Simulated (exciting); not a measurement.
Input of the run:

```xml
<input>
  <title>ZrN</title>
  <structure speciespath="./" tshift="false">
    <crystal scale="1">
      <basevect>0.000000000000 4.346370086639 4.346370086639</basevect>
      <basevect>4.346370086639 0.000000000000 4.346370086639</basevect>
      <basevect>4.346370086639 4.346370086639 0.000000000000</basevect>
    </crystal>
    <species speciesfile="Zr.xml" rmt="2.3">
      <atom coord="0.500000000000 0.500000000000 0.500000000000"/>
    </species>
    <species speciesfile="N.xml" rmt="1.45">
      <atom coord="0.000000000000 0.000000000000 0.000000000000"/>
    </species>
  </structure>
  <groundstate do="fromscratch" ngridk="7 7 7" rgkmax="7.5" gmaxvr="14" lmaxapw="10" lmaxmat="10" lmaxvr="8" xctype="GGA_PBE" stype="Fermi Dirac" swidth="0.00183747" nempty="24" ValenceRelativity="iora*" epsengy="1e-05" epspot="1e-05" maxscl="60" outputlevel="normal">
    <spin spinorb="true"/>
  </groundstate>
  <properties>
    <bandstructure>
      <plot1d>
        <path steps="80">
          <point coord="0 0 0" label="G"/>
          <point coord="0.5 0 0.5" label="X"/>
          <point coord="0.5 0.25 0.75" label="W"/>
          <point coord="0.375 0.375 0.75" label="K"/>
          <point coord="0 0 0" label="G"/>
          <point coord="0.5 0.5 0.5" label="L"/>
          <point coord="0.625 0.25 0.625" label="U"/>
          <point coord="0.5 0.25 0.75" label="W"/>
          <point coord="0.5 0.5 0.5" label="L"/>
          <point coord="0.375 0.375 0.75" label="K" breakafter="true"/>
          <point coord="0.625 0.25 0.625" label="U"/>
          <point coord="0.5 0 0.5" label="X"/>
        </path>
      </plot1d>
    </bandstructure>
    <dos nwdos="300" winddos="-0.6 0.5" inttype="tetra" ngrdos="100" nsmdos="2"/>
  </properties>
</input>
```

System: rocksalt ZrN, space group Fm-3m, 2 atoms in the primitive cell.

Level of theory: PBE, all-electron LAPW+lo, shipped species files, valence relativity iora*, spin-orbit coupling, no magnetisation, 7×7×7 k mesh, Fermi-Dirac smearing of 0.05 eV; code exciting sodium.

What does the calculation give for the electronic structure? The path is Γ–X–W–K–Γ–L–U–W–L–K|U–X.

A metal: 6 spinor bands cross the Fermi level along this path (the two partners of a degenerate pair count as two). Bands cross the Fermi level on Γ–X, X–W, W–K, K–Γ, Γ–L, L–U, U–W and L–K, and not on W–L and U–X. The density of states at the Fermi level is about 0.82 per eV and cell (mean within 0.25 eV), or 0.41 per atom.

The k mesh is thin for a metal, so its Fermi level is uncertain by some hundredths of an eV. The k mesh is thin for a density of states, so fine features aren't converged. Bands are joined in order of energy, so crossings between the computed points show as kinks or gaps.

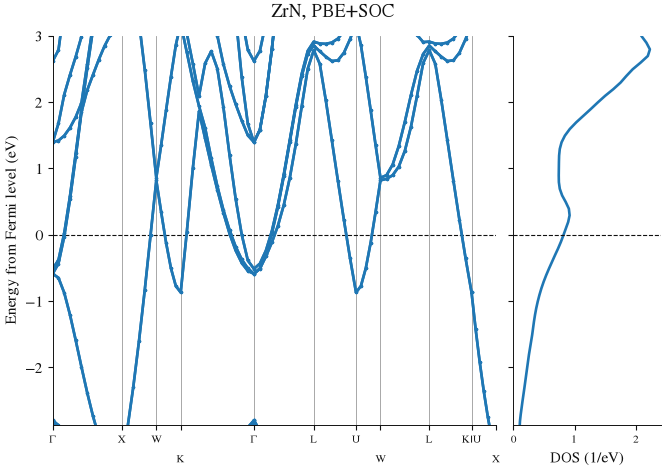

Band structure and density of states. Energies are counted from the Fermi level.

The PBE band structure with spin-orbit coupling behind this (2 atoms in its input) took 2.7 min (wall time) on one thread of Arm Neoverse V2. Launch command: `OMP_NUM_THREADS=1 exciting_smp`. The host was shared with other jobs.
